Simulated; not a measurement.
**Mending a single-point calculation on C**

System: C (4 atoms in the cell).
Method of the first run: DFT, PBE, dispersion d3bj, plane waves, norm-conserving potentials, spin-orbit coupling.

The structure derives from a Materials Project entry. Text and figures count atoms from 1; the logs count them from 0 in places.

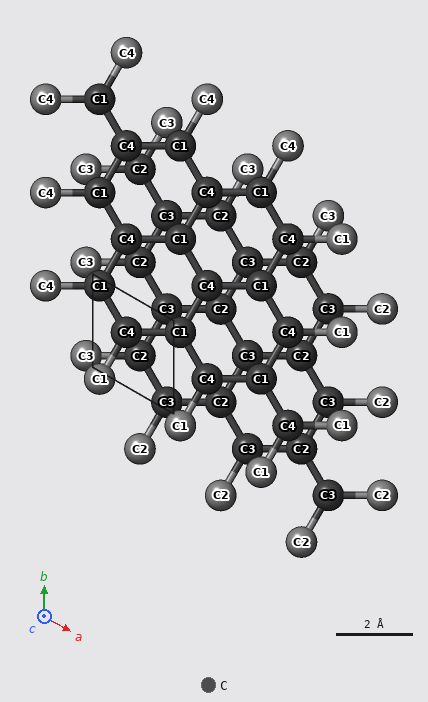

Figure 1. The input geometry (ball-and-stick view of the cell of the calculation, repeated 3 × 3 × 1, along the c axis; neighbours outside the cell are drawn fainter; atoms are numbered from 1 in the order of the input).

### Input, the first run
```yaml
crystal:
  lattice:
    - [1.2327689981, -2.1341461166, 0.0]
    - [1.2327689981, 2.1341461166, 0.0]
    - [0.0, 0.0, 6.7989836842]
  atoms:
    - { symbol: C, position: [0.0833101797, 0.9166898203, 0.7499969754] }
    - { symbol: C, position: [0.5833101797, 0.4166898203, 0.2500030246] }
    - { symbol: C, position: [0.9166898203, 0.0833101797, 0.2500030246] }
    - { symbol: C, position: [0.4166898203, 0.5833101797, 0.7499969754] }
basis:
  ecutwfc: 420
kpoints:
  mp_grid: { grid: [24, 24, 8] }
hamiltonian:
  xc: pbe
  dispersion: d3bj
  pseudopotentials: { kind: nc }
scf:
  occupations: { method: gaussian, width: 0.15 }
  max_iter: 80
output:
  forces: true
  eigenvalues: true
  stress: true
magnetization:
  spin_polarized: true
  spin_orbit: true
```

Launched with:
```bash
dft run input.yaml --threads 1 --pin off --max-ram 2560MiB --backend cpu --events-out ev --progress --plain --runs-dir out
```

Hardware: 1 thread of AMD EPYC (Zen 5), 32 GiB of memory available, shared host.

### Output (the first run)
```
Error: 2 input errors — fix all and re-run
  1. inconsistent input (magnetization.spin_orbit, magnetization.noncollinear): true requires noncollinear: true — spin–orbit coupling acts on 2-spinor wavefunctions; set both flags
  2. inconsistent input (magnetization.spin_orbit, hamiltonian.pseudopotentials.kind): true requires a fully-relativistic hamiltonian.pseudopotentials.kind (nc_fr or paw_fr), or kind: all_electron without datasets and paw, which then solves Dirac's equation on LAPW. paw_fr resolves this project's PAW files (source: dft) by j as it reads them
```

### Diagnose this run and give a change of the input that cures it.

This input holds a deliberate fault: spin-orbit coupling on scalar files (`magnetization` and `hamiltonian.pseudopotentials`). The program refused the input: “2 input errors — fix all and re-run 1. inconsistent input (magnetization.spin_orbit, magnetization.noncollinear): true requires noncollinear: true — spin–orbit coupling acts on 2-spinor wavefunctions; set both flags 2 …”

A run of the same system that converges differs from this input as follows (lines with − go, lines with + come):
```diff
-  pseudopotentials: { kind: nc }
-  max_iter: 80
-magnetization:
-  spin_polarized: true
-  spin_orbit: true
```

### Output, shortened to warnings, some set-up lines, iterations and results (the second run)
```
Warning: the atoms were moved onto the symmetric positions of the space group found under crystal.symmetry.tolerance 1.0e-5 (fractional; no operation is sought that the atoms, as they stand in a round, miss by more than twice it, and no atom is moved by as much as it), and the run uses the moved positions. Before a round's move an operation carried an atom to 4.11e-5 Å from where it should land, …
Basis set: ecut = 420 eV, 665 PW (Γ), exchange–correlation on 36×36×96 points (8 copies of the dense FFT grid, shifted against one another)
Symmetry: 16 space group operations
k-points: 785 of 4608
Initial density: superposition of atomic densities (neutral atoms: chi_scale 0, normalization atom), corrected by the library's trained network
[...]
SCF iter   1: F=—  HF=-1004.334728 eV  |F-HF|=—  |Δ(HF+E_count)|=         —  Δρ=2.55e-3  dr2=2.10e-3  ethr=1.77e-3  ⟨swp⟩=5.3  Hψ=51055  notcnv=0
SCF iter   2: F=—  HF=-1004.335239 eV  |F-HF|=—  |Δ(HF+E_count)|=   5.11e-4  Δρ=1.58e-3  dr2=9.85e-4  ethr=1.31e-5  ⟨swp⟩=1.9  Hψ=19250  notcnv=0
SCF iter   3: F=—  HF=-1004.335164 eV  |F-HF|=—  |Δ(HF+E_count)|=   7.46e-5  Δρ=3.17e-4  dr2=1.33e-5  ethr=6.16e-6  ⟨swp⟩=2.1  Hψ=15550  notcnv=0
SCF iter   4: F=—  HF=-1004.335201 eV  |F-HF|=—  |Δ(HF+E_count)|=   3.62e-5  Δρ=2.96e-5  dr2=3.13e-7  ethr=8.32e-8  ⟨swp⟩=2.5  Hψ=15051  notcnv=0
SCF iter   5: F=-1004.335201 eV  HF=-1004.335201 eV  |F-HF|=2.09e-9  |Δ(HF+E_count)|=   7.02e-9  Δρ=8.75e-6  dr2=1.04e-8  ethr=1.95e-9  ⟨swp⟩=2.5  Hψ=15445  notcnv=0
SCF iter   6: F=-1004.335201 eV  HF=-1004.335201 eV  |F-HF|=1.36e-12  |Δ(HF+E_count)|=  8.48e-10  Δρ=3.94e-7  dr2=4.69e-11  ethr=6.48e-11  ⟨swp⟩=2.1  Hψ=33501  notcnv=0
SCF 1 converged in 6 iterations: F = -1004.335201 eV  dr2 = 4.69e-11
SCF converged after 6 iterations
Free energy (F): -1004.335201 eV
Harris-Foulkes:  -1004.335201 eV  (|F-HF|=1.36e-12)
Internal energy: -1004.334695 eV  (E = F + TS)
E sigma→0 (E₀):  -1004.334948 eV
Entropy (-TS):   -0.000506 eV (-0.126 meV/atom)
Fermi energy:    6.855333 eV
--- Per-component energies (eV) ---
  E_band       = -36.613813
  E_kinetic    = 363.781748
  E_local      = -625.034465  (includes V_loc(G=0)·N_el)
  E_nonlocal   = 109.225604
  E_hartree    = 190.227067
  E_xc         = -192.069834
  E_vxc        = -237.818207  (∫ρ·V_xc dr)
  E_paw        = -397.383045  (= ΣΔE_a)
  E_vpaw       = -27.222558  (= ΣTr[D̂ρ^β])
  E_aug_tail   = 0.000032  (compensation charges beyond the density's cutoff)
  E_ewald      = -452.466155
  E_disp       = -0.615649  (pairwise vdW)
  E_smearing   = -0.000506  (= −TS)
  E_closure    = 0.000000  (closes the sum)
  Σ components = -1004.335201   (vs F -1004.335201, Δ=0.00e0)
--- Forces (eV/Å), atoms counted from 1 ---
  atom   1  C      0.00000000    -0.00196833     0.00000000
  atom   2  C      0.00000000    -0.00196833     0.00000000
  atom   3  C      0.00000000     0.00196833     0.00000000
  atom   4  C     -0.00000000     0.00196833     0.00000000
  max |Σ_I F_I| component: 4.34e-19 eV/Å
--- Stress (GPa, compression-positive) ---
       -0.008761      -0.000000       0.000000
        0.000000      -0.013356      -0.000000
        0.000000      -0.000000       0.004138
  P = ⅓ Tr σ = -0.0060 GPa (-0.060 kbar)
```

### The two runs side by side

```tsv
quantity	the first run	the second run
outcome	refused	converged
free energy per atom (eV)	–	−251.0838
gap on the mesh (eV)	–	0.00
pressure (GPa)	–	−0.01
volume per atom (Å³)	–	8.94
largest force (eV/Å)	–	0.002
SCF iterations	–	6
irreducible k-points	–	785
plane waves at Γ	–	665
```

Notes on the second run: Warnings of the run: the structure was made exactly symmetric.
